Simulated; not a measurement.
**What a change does: single-point calculation on SiO$_{2}$**

System: SiO$_{2}$ (P3₂21, 9 atoms in the cell, total charge −1).
Method of run A: DFT, r2SCAN, plane waves, PAW, no spin polarisation.

The structure derives from an entry of the Crystallography Open Database. Text and figures count atoms from 1; the logs count them from 0 in places.

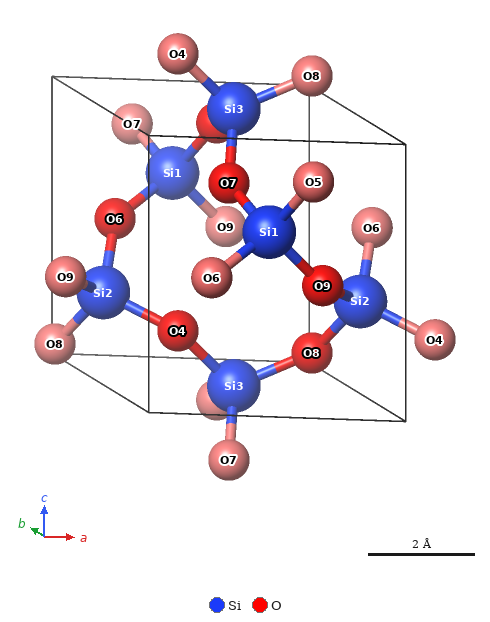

Fig. 1: The structure as given in the input (ball-and-stick view of the cell of the calculation, seen slightly off an axis; neighbours outside the cell are drawn fainter; atoms are numbered from 1 in the order of the input). An atom can appear more than once, as a periodic image. Near neighbours in the periodic cell (some may lie outside the picture): Si has 4 O at 1.61 to 1.62 Å; O has 2 Si at 1.61 to 1.62 Å.

### The input, run A
```yaml
crystal:
  lattice:
    - [4.9207348796, 0.0, 0.0]
    - [-2.4603674398, 4.261481411, 0.0]
    - [0.0, 0.0, 5.4146761696]
  atoms:
    - { symbol: Si, position: [0.4688583652, 0.0, 0.6666666667] }
    - { symbol: Si, position: [0.0, 0.4688583652, 0.3333333333] }
    - { symbol: Si, position: [0.5311416348, 0.5311416348, 0.0] }
    - { symbol: O, position: [0.269183541, 0.4132106619, 0.215546343] }
    - { symbol: O, position: [0.5867893381, -0.144027121, 0.8822130097] }
    - { symbol: O, position: [1.144027121, 0.730816459, 0.5488796763] }
    - { symbol: O, position: [0.4132106619, 0.269183541, 0.784453657] }
    - { symbol: O, position: [-0.144027121, 0.5867893381, 0.1177869903] }
    - { symbol: O, position: [0.730816459, 1.144027121, 0.4511203237] }
basis:
  ecutwfc: 500
kpoints:
  mp_grid: { grid: [6, 6, 4] }
hamiltonian:
  xc: r2scan
scf:
  occupations: { method: gaussian, width: 0.02 }
output:
  forces: true
  eigenvalues: true
  stress: true
total_charge: -1
```

Launched with:
```bash
dft run input.yaml --threads 2 --pin off --max-ram 5120MiB --backend cpu --events-out ev --progress --plain --runs-dir out
```

Hardware: 2 threads of Intel Xeon (Granite Rapids), 192 GiB of memory available, shared host.

### Output, shortened to warnings, some set-up lines, iterations and results (run A)
```
Basis set: ecut = 500 eV, 2869 PW (Γ), exchange–correlation on 144×144×160 points (64 copies of the dense FFT grid, shifted against one another)
Symmetry: 6 space group operations
k-points: 24 of 144 (time reversal used)
Initial density: superposition of atomic densities (neutral atoms scaled as one to the charged cell's electrons: chi_scale 0, normalization atom), corrected by the library's trained network
[...]
SCF iter   1: F=—  HF=-5330.614422 eV  |F-HF|=—  |Δ(HF+E_count)|=         —  Δρ=4.11e-2  dr2=1.78e0  dr2_τ=5.20e-1  ethr=1.77e-3  ⟨swp⟩=7.2  Hψ=4530  notcnv=0  defer=3
SCF iter   2: F=—  HF=-5330.488431 eV  |F-HF|=—  |Δ(HF+E_count)|=   1.26e-1  Δρ=1.22e-2  dr2=9.82e-2  dr2_τ=8.68e-1  ethr=1.77e-3  ⟨swp⟩=2.2  Hψ=1598  notcnv=0  defer=85
SCF iter   3: F=—  HF=-5330.364673 eV  |F-HF|=—  |Δ(HF+E_count)|=   1.24e-1  Δρ=6.72e-3  dr2=3.92e-2  dr2_τ=1.96e-3  ethr=2.00e-4  ⟨swp⟩=3.0  Hψ=1405  notcnv=0  defer=61
SCF iter   4: F=—  HF=-5330.353898 eV  |F-HF|=—  |Δ(HF+E_count)|=   1.08e-2  Δρ=1.80e-3  dr2=2.76e-3  dr2_τ=1.56e-4  ethr=8.00e-5  ⟨swp⟩=5.8  Hψ=2504  notcnv=0  defer=83
SCF iter   5: F=—  HF=-5330.354931 eV  |F-HF|=—  |Δ(HF+E_count)|=   1.03e-3  Δρ=4.46e-4  dr2=3.02e-4  dr2_τ=1.01e-5  ethr=5.63e-6  ⟨swp⟩=2.6  Hψ=1629  notcnv=0  defer=79
SCF iter   6: F=—  HF=-5330.355039 eV  |F-HF|=—  |Δ(HF+E_count)|=   1.07e-4  Δρ=9.54e-5  dr2=8.74e-6  dr2_τ=7.74e-7  ethr=6.16e-7  ⟨swp⟩=2.0  Hψ=1184  notcnv=0  defer=79
SCF iter   7: F=—  HF=-5330.355042 eV  |F-HF|=—  |Δ(HF+E_count)|=   2.94e-6  Δρ=2.27e-5  dr2=7.27e-7  dr2_τ=4.97e-8  ethr=1.78e-8  ⟨swp⟩=2.0  Hψ=1266  notcnv=0  defer=79
SCF iter   8: F=-5330.355042 eV  HF=-5330.355042 eV  |F-HF|=1.86e-8  |Δ(HF+E_count)|=   1.32e-7  Δρ=7.59e-6  dr2=7.00e-8  dr2_τ=5.59e-9  ethr=2.04e-10  ⟨swp⟩=12.1  Hψ=4804  …
SCF 1 converged in 8 iterations: F = -5330.355042 eV  dr2 = 7.00e-8
SCF converged after 8 iterations
Free energy (F): -5330.355042 eV
Harris-Foulkes:  -5330.355042 eV  (|F-HF|=1.86e-8)
Internal energy: -5330.353675 eV  (E = F + TS)
E sigma→0 (E₀):  -5330.354358 eV
Entropy (-TS):   -0.001367 eV (-0.152 meV/atom)
Fermi energy:    10.554762 eV
--- Per-component energies (eV) ---
  E_band       = -235.103322
  E_kinetic    = 1233.209796
  E_local      = -2953.865526  (includes V_loc(G=0)·N_el)
  E_nonlocal   = 356.771404
  E_hartree    = 1063.043115
  E_xc         = -610.365262
  E_vxc        = -808.730255  (∫ρ·V_xc dr)
  E_paw        = -2526.019739  (= ΣΔE_a)
  E_vpaw       = -238.918255  (= ΣTr[D̂ρ^β])
  E_aug_tail   = 0.006388  (compensation charges beyond the density's cutoff)
  E_vtau       = 50.339477  (kinetic-family band-sum trace: ∫τ·v_τ [+ j·A + Jᵃ·Aᵃ] dr)
  E_ewald      = -1892.712908
  E_core_change = -0.420944  (= ΣΔE_core)
  E_smearing   = -0.001367  (= −TS)
  E_closure    = 0.000000  (closes the sum)
  E_deformation_potential = -11.882900  (in the stress; not in F)
  Σ components = -5330.355042   (vs F -5330.355042, Δ=0.00e0)
--- Forces (eV/Å), atoms counted from 1 ---
  atom   1  Si     0.13037972    -0.00000000     0.00000000
  atom   2  Si    -0.06518986     0.11291215    -0.00000000
  atom   3  Si    -0.06518986    -0.11291215    -0.00000000
  atom   4  O      0.04695707    -0.29156850     0.14538694
  atom   5  O      0.22902719     0.18645027     0.14538694
  atom   6  O     -0.27598426     0.10511823     0.14538694
  atom   7  O     -0.27598426    -0.10511823    -0.14538694
  atom   8  O      0.04695707     0.29156850    -0.14538694
  atom   9  O      0.22902719    -0.18645027    -0.14538694
  max |Σ_I F_I| component: 1.11e-16 eV/Å
--- Stress (GPa, compression-positive) ---
        6.003550       0.000000       0.000000
        0.000000       6.003550      -0.000000
        0.000000      -0.000000       6.366713
  P = ⅓ Tr σ = 6.1246 GPa (61.246 kbar)
```

For run B the input was changed thus:
```diff
-  mp_grid: { grid: [6, 6, 4] }
+  mp_grid: { grid: [5, 5, 3] }
-total_charge: -1
```

Predict how the results change.

The total energies belong to different systems, so their difference says nothing on which is more stable or more accurate. A gap of 6.61 eV opens on the mesh, where run A has none. The pressure goes from 6.12 to −0.01 GPa. The largest force goes from 0.329 to 0.005 eV/Å. A charged cell is computed with a uniform neutralising background, so its energy and pressure depend on the cell and aren't those of a real crystal. The SCF takes 7 iterations against 8. The irreducible k-points go from 24 to 12. On the same kind of shared host run B took about 0.53 times as long.

### Output, shortened to warnings, some set-up lines, iterations and results (run B)
```
Basis set: ecut = 500 eV, 2869 PW (Γ), exchange–correlation on 144×144×160 points (64 copies of the dense FFT grid, shifted against one another)
Symmetry: 6 space group operations
k-points: 12 of 75 (time reversal used)
Initial density: superposition of atomic densities (neutral atoms: chi_scale 0, normalization atom), corrected by the library's trained network
[...]
SCF iter   1: F=—  HF=-5340.039537 eV  |F-HF|=—  |Δ(HF+E_count)|=         —  Δρ=7.03e-3  dr2=5.71e-2  dr2_τ=7.88e-1  ethr=1.77e-3  ⟨swp⟩=7.2  Hψ=2090  notcnv=0
SCF iter   2: F=—  HF=-5340.292855 eV  |F-HF|=—  |Δ(HF+E_count)|=   2.53e-1  Δρ=4.70e-3  dr2=1.75e-2  dr2_τ=1.28e-3  ethr=1.19e-4  ⟨swp⟩=3.2  Hψ=938  notcnv=0  defer=30
SCF iter   3: F=—  HF=-5340.290157 eV  |F-HF|=—  |Δ(HF+E_count)|=   2.70e-3  Δρ=6.30e-4  dr2=3.48e-4  dr2_τ=1.67e-4  ethr=3.64e-5  ⟨swp⟩=2.0  Hψ=660  notcnv=0  defer=18
SCF iter   4: F=—  HF=-5340.290185 eV  |F-HF|=—  |Δ(HF+E_count)|=   2.84e-5  Δρ=2.45e-4  dr2=3.53e-5  dr2_τ=2.77e-6  ethr=7.24e-7  ⟨swp⟩=2.0  Hψ=654  notcnv=0  defer=18
SCF iter   5: F=—  HF=-5340.290187 eV  |F-HF|=—  |Δ(HF+E_count)|=   1.89e-6  Δρ=1.03e-4  dr2=1.08e-5  dr2_τ=5.66e-7  ethr=7.35e-8  ⟨swp⟩=2.0  Hψ=647  notcnv=0  defer=18
SCF iter   6: F=—  HF=-5340.290188 eV  |F-HF|=—  |Δ(HF+E_count)|=   4.35e-7  Δρ=5.56e-5  dr2=3.18e-6  dr2_τ=5.59e-8  ethr=2.24e-8  ⟨swp⟩=2.0  Hψ=545  notcnv=0  defer=18
SCF iter   7: F=-5340.290188 eV  HF=-5340.290188 eV  |F-HF|=1.10e-8  |Δ(HF+E_count)|=   1.88e-8  Δρ=8.95e-6  dr2=7.62e-8  dr2_τ=2.49e-9  ethr=2.08e-10  ⟨swp⟩=8.5  Hψ=2088  …
SCF 1 converged in 7 iterations: F = -5340.290188 eV  dr2 = 7.62e-8
SCF converged after 7 iterations
Free energy (F): -5340.290188 eV
Harris-Foulkes:  -5340.290188 eV  (|F-HF|=1.10e-8)
Internal energy: -5340.290188 eV  (E = F + TS)
E sigma→0 (E₀):  -5340.290188 eV
Fermi energy:    5.338747 eV
--- Per-component energies (eV) ---
  E_band       = -241.739877
  E_kinetic    = 1215.411282
  E_local      = -2953.192457  (includes V_loc(G=0)·N_el)
  E_nonlocal   = 353.923312
  E_hartree    = 1062.718408
  E_xc         = -600.439820
  E_vxc        = -794.686972  (∫ρ·V_xc dr)
  E_paw        = -2525.583496  (= ΣΔE_a)
  E_vpaw       = -238.525054  (= ΣTr[D̂ρ^β])
  E_aug_tail   = 0.006434  (compensation charges beyond the density's cutoff)
  E_vtau       = 49.894101  (kinetic-family band-sum trace: ∫τ·v_τ [+ j·A + Jᵃ·Aᵃ] dr)
  E_ewald      = -1892.712908
  E_core_change = -0.420944  (= ΣΔE_core)
  E_smearing   = -0.000000  (= −TS)
  E_closure    = 0.000000  (closes the sum)
  Σ components = -5340.290188   (vs F -5340.290188, Δ=0.00e0)
--- Forces (eV/Å), atoms counted from 1 ---
  atom   1  Si     0.00489334     0.00000000    -0.00000000
  atom   2  Si    -0.00244667     0.00423776     0.00000000
  atom   3  Si    -0.00244667    -0.00423776    -0.00000000
  atom   4  O      0.00123275    -0.00160875    -0.00199838
  atom   5  O      0.00077684     0.00187197    -0.00199838
  atom   6  O     -0.00200959    -0.00026322    -0.00199838
  atom   7  O     -0.00200959     0.00026322     0.00199838
  atom   8  O      0.00123275     0.00160875     0.00199838
  atom   9  O      0.00077684    -0.00187197     0.00199838
  max |Σ_I F_I| component: 2.76e-17 eV/Å
--- Stress (GPa, compression-positive) ---
       -0.014403       0.000000      -0.000000
        0.000000      -0.014403      -0.000000
       -0.000000      -0.000000       0.006025
  P = ⅓ Tr σ = -0.0076 GPa (-0.076 kbar)
```

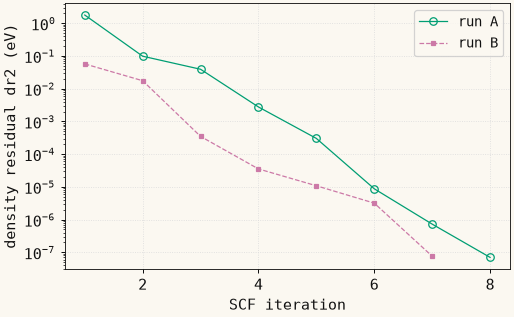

Fig. 2: Convergence of the two runs: density residual dr2 against the SCF iteration. Run A takes 8 iterations in all, and run B takes 7.

### The two runs side by side

| quantity | run A | run B |
| --- | --- | --- |
| outcome | converged | converged |
| free energy per atom (eV) | −592.2617 | −593.3656 |
| gap on the mesh (eV) | 0.00 | 6.61 |
| pressure (GPa) | 6.12 | −0.01 |
| largest force (eV/Å) | 0.329 | 0.005 |
| SCF iterations | 8 | 7 |
| irreducible k-points | 24 | 12 |
| plane waves at Γ | 2869 | 2869 |
| wall time (shared host) | 5.6 s | 3 s |

For run A: The cell is charged and computed with a neutralising background, so its energy and pressure depend on the cell and aren't those of a real crystal. The cell holds an odd number of electrons but the run has no spin polarisation. For run B: These settings are looser than, or depart from, a standard set-up, so the numbers are not reference values for this system. The mesh needn't hold the band edges, so the true gap of this method can differ.
